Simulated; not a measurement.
## CaMg$_{2}$Bi$_{2}$: single-point calculation

System: CaMg$_{2}$Bi$_{2}$ (P-3m1, 5 atoms in the cell).
Method: DFT, PBE, dispersion d3bj, plane waves, PAW, no spin polarisation.

The structure derives from an entry of the Crystallography Open Database. Figures and captions count atoms from 1; the log counts them from 0 in places.

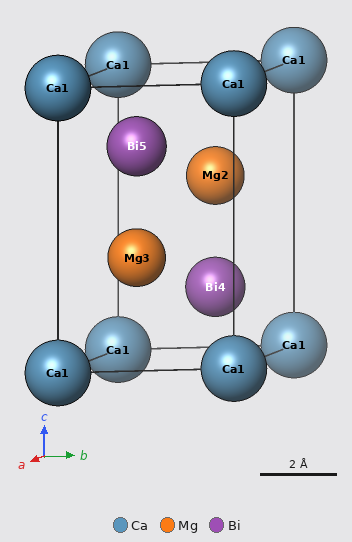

Fig. 1: The structure (spheres-only view of the cell of the calculation, seen slightly off an axis; atoms are numbered from 1 in the order of the input).

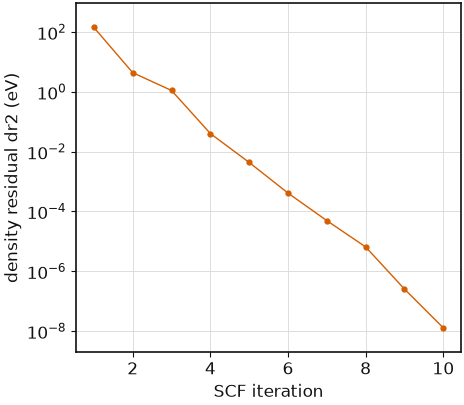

Fig. 2: Convergence of the self-consistent field: density residual dr2 against the SCF iteration. The residual falls at every step.

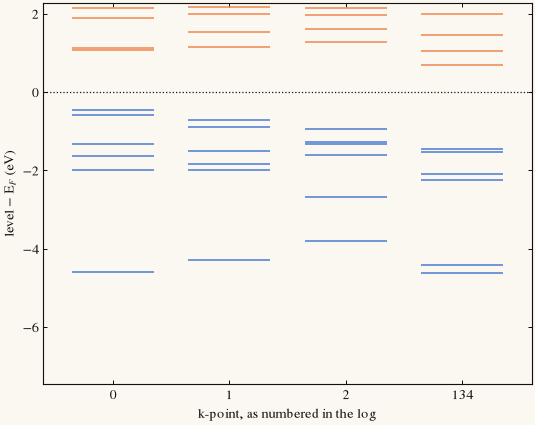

Fig. 3: Kohn–Sham levels near the Fermi level (dotted) at the few k-points that the log prints; levels within 0.02 eV of each other stand side by side. Among these points the highest filled and lowest empty levels are 1.15 eV apart; the gap on the full mesh, 0.83 eV, has an edge at a point that isn't printed.

These pictures come from the run below.

The input:
```yaml
crystal:
  lattice:
    - [4.7123741959, 0.0, 0.0]
    - [-2.356187098, 4.0810357658, 0.0]
    - [0.0, 0.0, 7.5803146331]
  atoms:
    - { symbol: Ca, position: [0.0, 0.0, 0.0] }
    - { symbol: Mg, position: [0.3333333333, 0.6666666667, 0.6277882249] }
    - { symbol: Mg, position: [0.6666666667, 0.3333333333, 0.3722117751] }
    - { symbol: Bi, position: [0.3333333333, 0.6666666667, 0.2370304338] }
    - { symbol: Bi, position: [0.6666666667, 0.3333333333, 0.7629695662] }
basis:
  ecutwfc: 420
kpoints:
  mp_grid: { grid: [9, 9, 6], shift: [0.5, 0.5, 0.5] }
hamiltonian:
  xc: pbe
  dispersion: d3bj
scf:
  occupations: { method: gaussian, width: 0.02 }
  initial_density: { chi_scale: 0.3 }
output:
  forces: true
  eigenvalues: true
  stress: true
```

Launch command:
```bash
dft run input.yaml --threads 1 --pin off --max-ram 2560MiB --backend cpu --events-out ev --progress --plain --runs-dir out
```

Log:
```
Warning: crystal.symmetry: narrowed to the stabiliser of the k-point mesh — unitary ops 12 → 4; excluded 8 operations that carry a point of the 9×9×6 mesh (shift [0.5, 0.5, 0.5]) off the mesh (the run samples exactly the mesh kpoints.mp_grid names, as under crystal.symmetry.detect: false, and its converged state has the mesh's symmetry, not the crystal's; ε∞, the Born charges and the force constants of a linear response (`dielectric:` by the response, `phonons.method: dfpt`) are averaged over those of the crystal's operations that the state keeps within a tolerance, where `mesh_tensors`, `unaveraged_element` or `gamma_mean_max_change_ev_ang2` stands beside them; a row that `dielectric.field_direction` solves alone is averaged likewise, with nothing beside; a Γ-centred mesh of equal divisions is mapped onto itself by every operation and keeps the whole group, as does a half-shifted one under kpoints.further_shifts: images)
Engine: dft, aarch64-unknown-linux-gnu
Pseudopotentials: kind: paw
Pseudopotential: Ca, paw, valence charge 10, recommended cutoff 420 eV (normal), Ca.paw
Pseudopotential: Mg, paw, valence charge 10, recommended cutoff 420 eV (normal), Mg.paw
Pseudopotential: Bi, paw, valence charge 15, recommended cutoff 420 eV (normal), Bi.paw
Functional definition: PBE
  parameter kappa = 0.804
  parameter beta = 0.06672455060314922
  exchange = pbe_x(kappa = kappa, mu = beta*pi^2/3)
  correlation = pbe_c(beta = beta)
Crystal: 5 atoms, lattice volume = 145.780 Å³
Basis set: ecut = 420 eV, 2839 PW (Γ), exchange–correlation on 64×64×108 points (8 copies of the dense FFT grid, shifted against one another)
Bands: 36, of which v1, the nominal top of the filled ones, is band 30 counted from 1 (29 counted from 0)
Symmetry: 4 space group operations
k-points: 135 of 486
Non-local potential: Ca, projectors of the file, l = 0: 3, l = 1: 2, l = 2: 2
Non-local potential: Mg, projectors of the file, l = 0: 3, l = 1: 2, l = 2: 1
Non-local potential: Bi, projectors of the file, l = 0: 2, l = 1: 2, l = 2: 2, l = 3: 2
PAW form: soft (Blöchl's): semilocal exchange-correlation on the pseudo side does not see the compensation charge
PAW one-centre angular grid: Ca, 110 points (default); XC on 64 Gauss nodes
PAW one-centre angular grid: Mg, 110 points (default); XC on 64 Gauss nodes
PAW one-centre angular grid: Bi, 590 points (default); XC on 64 Gauss nodes
Initial density: superposition of atomic densities (chi_scale 0.3, normalization cell, long waves kept (reshape's long-wave potential 0.02 eV rms))
Initial wavefunctions: pseudopotential atomic-orbital guess
Functional: x = pbe(κ = 0.804, μ = 0.2195149727645171), c = pbe(β = 0.06672455060314922)
SCF iter   1: F=—  HF=-30476.479159 eV  |F-HF|=—  |Δ(HF+E_count)|=         —  Δρ=1.86e-1  dr2=1.42e2  ethr=3.10e-3  ⟨swp⟩=12.7  Hψ=27549  notcnv=0
preconditioner: auto → Kerker (q_TF=auto, 2.353 Å⁻¹)  [metal: Δε(μ)=0.004 eV  Ē_g=11.573 eV  σ=0.020 eV  W_gap=0.11  n_scr=34 (ndim 8)  ℏωp=18.5 eV  f_vac=0.004  D(μ)=4.81/eV (n_scr^D=34)]
SCF iter   2: F=—  HF=-30464.467575 eV  |F-HF|=—  |Δ(HF+E_count)|=    1.20e1  Δρ=4.92e-2  dr2=4.37e0  ethr=3.10e-3  ⟨swp⟩=6.1  Hψ=13944  notcnv=0  defer=176
preconditioner: auto → Resta (q_TF=auto, 2.353 Å⁻¹)  ε∞=4.0  [insulator: Δε(μ)=0.509 eV  Ē_g=7.133 eV  σ=0.020 eV  W_gap=1.00  n_scr=34 (ndim 8)  ℏωp=12.3 eV  f_vac=0.001  D(μ)=0.00/eV (n_scr^D=0)  ε∞_Penn≈4.0]
SCF iter   3: F=—  HF=-30462.657617 eV  |F-HF|=—  |Δ(HF+E_count)|=    1.81e0  Δρ=2.43e-2  dr2=1.11e0  ethr=3.10e-3  ⟨swp⟩=3.7  Hψ=9822  notcnv=0  defer=186
SCF iter   4: F=—  HF=-30462.087823 eV  |F-HF|=—  |Δ(HF+E_count)|=   5.70e-1  Δρ=4.68e-3  dr2=4.03e-2  ethr=1.85e-3  ⟨swp⟩=5.4  Hψ=9999  notcnv=0  defer=190
SCF iter   5: F=—  HF=-30462.082531 eV  |F-HF|=—  |Δ(HF+E_count)|=   5.29e-3  Δρ=1.28e-3  dr2=4.35e-3  ethr=6.71e-5  ⟨swp⟩=5.4  Hψ=10858  notcnv=0  defer=199
SCF iter   6: F=—  HF=-30462.082249 eV  |F-HF|=—  |Δ(HF+E_count)|=   2.81e-4  Δρ=3.27e-4  dr2=4.11e-4  ethr=7.24e-6  ⟨swp⟩=2.9  Hψ=9741  notcnv=0  defer=76
automatic band count: iteration 6 solves 35 bands in place of 36: the levels show a gap, and the empty bands left out lie too high to hold charge; the band table lists the bands solved (type scf.n_extra_bands for more)
SCF iter   7: F=—  HF=-30462.082379 eV  |F-HF|=—  |Δ(HF+E_count)|=   1.29e-4  Δρ=1.37e-4  dr2=4.93e-5  ethr=6.85e-7  ⟨swp⟩=2.0  Hψ=5788  notcnv=0  defer=73
SCF iter   8: F=—  HF=-30462.082374 eV  |F-HF|=—  |Δ(HF+E_count)|=   4.89e-6  Δρ=4.38e-5  dr2=6.50e-6  ethr=8.22e-8  ⟨swp⟩=2.0  Hψ=7545  notcnv=0  defer=73
SCF iter   9: F=—  HF=-30462.082378 eV  |F-HF|=—  |Δ(HF+E_count)|=   4.09e-6  Δρ=1.07e-5  dr2=2.53e-7  ethr=1.08e-8  ⟨swp⟩=3.0  Hψ=7760  notcnv=0  defer=73
SCF iter  10: F=-30462.082378 eV  HF=-30462.082378 eV  |F-HF|=5.65e-9  |Δ(HF+E_count)|=   3.90e-7  Δρ=3.33e-6  dr2=1.28e-8  ethr=1.67e-10  ⟨swp⟩=11.5  Hψ=25834  notcnv=0
SCF 1 converged in 10 iterations: F = -30462.082378 eV  dr2 = 1.28e-8
  greatest PAW one-centre occupation: 1.000 electrons in one spin orbital (limit 2), on the Mg atom at site 2 (counted from 0), in its partial waves of l = 0
SCF converged after 10 iterations
Free energy (F): -30462.082378 eV
Harris-Foulkes:  -30462.082378 eV  (|F-HF|=5.65e-9)
Internal energy: -30462.082378 eV  (E = F + TS)
E sigma→0 (E₀):  -30462.082378 eV
Fermi energy:    8.251118 eV
--- Per-component energies (eV) ---
  E_band       = -1074.434775
  E_kinetic    = 1039.115494
  E_local      = -7323.805599  (includes V_loc(G=0)·N_el)
  E_nonlocal   = 1368.839551
  E_hartree    = 2535.185643
  E_xc         = -497.335079
  E_vxc        = -534.642774  (∫ρ·V_xc dr)
  E_paw        = -22771.235513  (= ΣΔE_a)
  E_vpaw       = -694.314910  (= ΣTr[D̂ρ^β])
  E_aug_tail   = -0.000892  (compensation charges beyond the density's cutoff)
  E_ewald      = -4811.064126
  E_disp       = -1.781858  (pairwise vdW)
  E_smearing   = -0.000000  (= −TS)
  E_closure    = -0.000000  (closes the sum)
  Σ components = -30462.082378   (vs F -30462.082378, Δ=0.00e0)
--- Forces (eV/Å), atoms counted from 1 ---
  atom   1  Ca     0.00000000    -0.00000000     0.00000000
  atom   2  Mg    -0.00022383     0.00012923     0.00116044
  atom   3  Mg     0.00022383    -0.00012923    -0.00116044
  atom   4  Bi    -0.00011275     0.00006510     0.00177273
  atom   5  Bi     0.00011275    -0.00006510    -0.00177273
  max |Σ_I F_I| component: 0.00e0 eV/Å
--- Stress (GPa, compression-positive) ---
       -0.006469       0.005010       0.000719
        0.005010      -0.000685      -0.000415
        0.000719      -0.000415      -0.017252
  P = ⅓ Tr σ = -0.0081 GPa (-0.081 kbar)
--- Band table (eV; the first three rows and the last of 135) ---
  k-point 0: bands = ["-68.3845", "-68.3838", "-35.1414", "-35.1413", "-35.1382", "-35.1373", "-35.1366", "-35.1335", "-33.5950", "-14.6451", "-14.6438", "-14.6319", "-14.0972", "-14.0953", "-14.0789", "-14.0717", "-14.0617", "-14.0608", "-14.0557", "-14.0552", "-14.0523", "-14.0498", "-3.1828", "-2.4846", "3.6457", "6.2660", "6.6233", "6.9155", "7.6722", "7.7854", "9.3126", "9.3823", "10.1381", "10.3873", "10.5737"]
  k-point 1: bands = ["-68.3845", "-68.3838", "-35.1414", "-35.1413", "-35.1382", "-35.1373", "-35.1366", "-35.1335", "-33.5950", "-14.6451", "-14.6438", "-14.6319", "-14.0965", "-14.0943", "-14.0788", "-14.0721", "-14.0621", "-14.0609", "-14.0557", "-14.0550", "-14.0529", "-14.0504", "-3.1032", "-2.5957", "3.9506", "6.2663", "6.4222", "6.7367", "7.3681", "7.5404", "9.4075", "9.7809", "10.2340", "10.4199", "10.6131"]
  k-point 2: bands = ["-68.3845", "-68.3838", "-35.1414", "-35.1413", "-35.1382", "-35.1373", "-35.1366", "-35.1335", "-33.5950", "-14.6452", "-14.6439", "-14.6318", "-14.0956", "-14.0935", "-14.0787", "-14.0724", "-14.0623", "-14.0613", "-14.0555", "-14.0549", "-14.0532", "-14.0512", "-2.9569", "-2.7724", "4.4423", "5.5673", "6.6320", "6.9110", "6.9781", "7.2920", "9.5147", "9.8689", "10.2175", "10.4054", "10.9829"]
  k-point 134: bands = ["-68.3842", "-68.3840", "-35.1417", "-35.1416", "-35.1401", "-35.1369", "-35.1345", "-35.1339", "-33.5944", "-14.6514", "-14.6469", "-14.6299", "-14.0984", "-14.0936", "-14.0765", "-14.0741", "-14.0640", "-14.0630", "-14.0568", "-14.0526", "-14.0514", "-14.0445", "-2.5042", "-2.3969", "3.6213", "3.8415", "5.9997", "6.1512", "6.7259", "6.7907", "8.9324", "9.2992", "9.7077", "10.2382", "10.9780"]
```

Key numbers:

```tsv
quantity	value
outcome	converged
space group (tolerance 0.01 Å)	P-3m1 (164)
electrons treated	60
free energy	−30462.0824 eV
Fermi energy	8.251 eV
gap on the k-point mesh	0.83 eV
pressure	−0.01 GPa
largest force (length of the vector)	0.002 eV/Å
hardware	1 thread of Arm Neoverse V1, 24 GiB of memory available, shared host
wall time	58 s
peak memory	0.69 GiB
```

Notes:

Settings chosen away from the usual ones: scf.initial_density.chi_scale set to 0.3; kpoints.mp_grid.shift set to [0.5, 0.5, 0.5]. Warnings of the run: the k-point mesh lowers the symmetry that the run can use. Spin–orbit coupling is left out, which matters for Bi.
